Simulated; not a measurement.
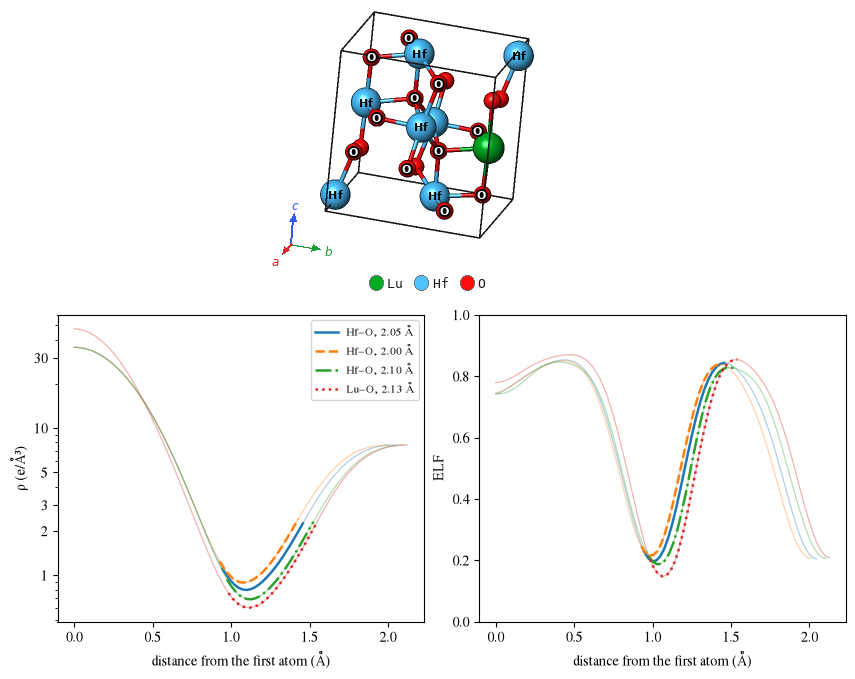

LuHf7O16 (cell with a defect). Valence charge density (pseudo) and ELF along straight lines between neighbouring atoms. Thin, pale parts lie inside the atomic spheres. The structure is drawn too.

Spin-polarised.

All numbers below come from DFT PBEsol, scalar-relativistic, plane waves, PAW.

The density is the valence pseudo-density of a PAW calculation; it isn't the true density close to the nuclei.

The calculation's input:

```
crystal:
  lattice:
    - [4.217284553, 0.0, 5.1949679224]
    - [-5.0956762374, 5.1770571823, 0.0019234264]
    - [-5.0956762374, -5.1770571823, 0.0019234264]
  atoms:
    - { symbol: Lu, position: [0.7081795837, 0.94403934, 0.4869935072], spin: 0.125 }
    - { symbol: Hf, position: [0.7081795837, 0.44403934, 0.9869935072] }
    - { symbol: Hf, position: [0.7918204163, 0.0130064928, 0.05596066] }
    - { symbol: Hf, position: [0.7918204163, 0.5130064928, 0.55596066] }
    - { symbol: Hf, position: [0.2918204163, 0.55596066, 0.0130064928] }
    - { symbol: Hf, position: [0.2918204163, 0.05596066, 0.5130064928] }
    - { symbol: Hf, position: [0.2081795837, 0.4869935072, 0.44403934] }
    - { symbol: Hf, position: [0.2081795837, 0.9869935072, 0.94403934] }
    - { symbol: O, position: [0.9799930223, 0.1373375155, 0.3955208617], spin: 0.125 }
    - { symbol: O, position: [0.9799930223, 0.6373375155, 0.8955208617] }
    - { symbol: O, position: [0.5200069777, 0.6044791383, 0.3626624845], spin: 0.125 }
    - { symbol: O, position: [0.5200069777, 0.1044791383, 0.8626624845] }
    - { symbol: O, position: [0.0200069777, 0.3626624845, 0.1044791383] }
    - { symbol: O, position: [0.0200069777, 0.8626624845, 0.6044791383], spin: 0.125 }
    - { symbol: O, position: [0.4799930223, 0.8955208617, 0.1373375155], spin: 0.125 }
    - { symbol: O, position: [0.4799930223, 0.3955208617, 0.6373375155] }
    - { symbol: O, position: [0.3408778819, 0.8034924027, 0.4661506021], spin: 0.125 }
    - { symbol: O, position: [0.3408778819, 0.3034924027, 0.9661506021] }
    - { symbol: O, position: [0.1591221181, 0.5338493979, 0.6965075973] }
    - { symbol: O, position: [0.1591221181, 0.0338493979, 0.1965075973] }
    - { symbol: O, position: [0.6591221181, 0.6965075973, 0.0338493979] }
    - { symbol: O, position: [0.6591221181, 0.1965075973, 0.5338493979], spin: 0.125 }
    - { symbol: O, position: [0.8408778819, 0.9661506021, 0.8034924027], spin: 0.125 }
    - { symbol: O, position: [0.8408778819, 0.4661506021, 0.3034924027] }
  host:
    lattice:
      - [5.0956762374, 0.0, -0.0019234264]
      - [0.0, 5.1770571823, 0.0]
      - [-0.8783916844, 0.0, 5.1968913487]
    atoms:
      - { symbol: Hf, position: [0.2771467365, 0.4570458329, 0.7081795837] }
      - { symbol: Hf, position: [0.7228532635, 0.9570458329, 0.7918204163] }
      - { symbol: Hf, position: [0.7228532635, 0.5429541671, 0.2918204163] }
      - { symbol: Hf, position: [0.2771467365, 0.0429541671, 0.2081795837] }
      - { symbol: O, position: [0.4471346451, 0.7418166537, 0.9799930223] }
      - { symbol: O, position: [0.5528653549, 0.2418166537, 0.5200069777] }
      - { symbol: O, position: [0.5528653549, 0.2581833463, 0.0200069777] }
      - { symbol: O, position: [0.4471346451, 0.7581833463, 0.4799930223] }
      - { symbol: O, position: [0.0712348771, 0.3373418005, 0.3408778819] }
      - { symbol: O, position: [0.9287651229, 0.8373418005, 0.1591221181] }
      - { symbol: O, position: [0.9287651229, 0.6626581995, 0.6591221181] }
      - { symbol: O, position: [0.0712348771, 0.1626581995, 0.8408778819] }
basis:
  ecutwfc: 420
  xc_grid: 2
kpoints:
  mp_grid: { grid: [2, 2, 2], shift: [0.5, 0.5, 0.5] }
hamiltonian:
  xc: pbesol
scf:
  occupations: { method: gaussian, width: 0.02 }
  lower_state_search: "off"
output:
  forces: true
  stress: false
  eigenvalues: true
  populations: true
  charged_corrections:
    defect_position: [0.70817958, 0.94403934, 0.48699351]
    epsilon: [[20.6256, 0.0, 1.3529], [0.0, 18.8206, 0.0], [1.3529, 0.0, 15.2574]]
  write_density: true
  write_potential: true
  elf: true
  volumetric_format: npy
magnetization:
  spin_polarized: true
relax:
  adjacent_minimum: "off"
  f_tol: 0.03
  max_steps: 40
```

Launched as:

```sh
dft run input.yaml --threads 8 --pin off --max-ram 16384MiB --backend cpu --events-out ev --progress --plain --runs-dir out
```

The fields are those of the run's last geometry, not of the input's.

Compare the contacts.

Answer. Hf–O (2.05 Å): the density is about 0.86 e/Å³ at the midpoint; the ELF peaks at about 0.85 in the valence shell of O, 0.6 Å from its nucleus, and drops to about 0.20 between the two atoms: no shared electron pair shows on this line.
Hf–O (2.00 Å): ρ at the midpoint is about 0.97 e/Å³; the ELF peaks at about 0.85 in the valence shell of O, 0.6 Å from its nucleus, and drops to about 0.20 between the two atoms: no shared electron pair shows on this line.
Hf–O (2.10 Å): ρ is about 0.73 e/Å³ halfway; the ELF peaks at about 0.85 in the valence shell of O, 0.6 Å from its nucleus, and drops to about 0.20 between the two atoms: no shared electron pair shows on this line.
Lu–O (2.13 Å): ρ is about 0.62 e/Å³ halfway; the ELF peaks at about 0.85 in the valence shell of O, 0.6 Å from its nucleus, and drops to about 0.15 between the two atoms: no localised pair shows between them.

Run time: the PBEsol relaxation behind this (24 atoms in its input) needed 1.7 min of wall time on 8 threads of Arm Neoverse V2, with a peak memory of 2.1 GiB. The machine was shared, so the time is rough. The program was a development build.
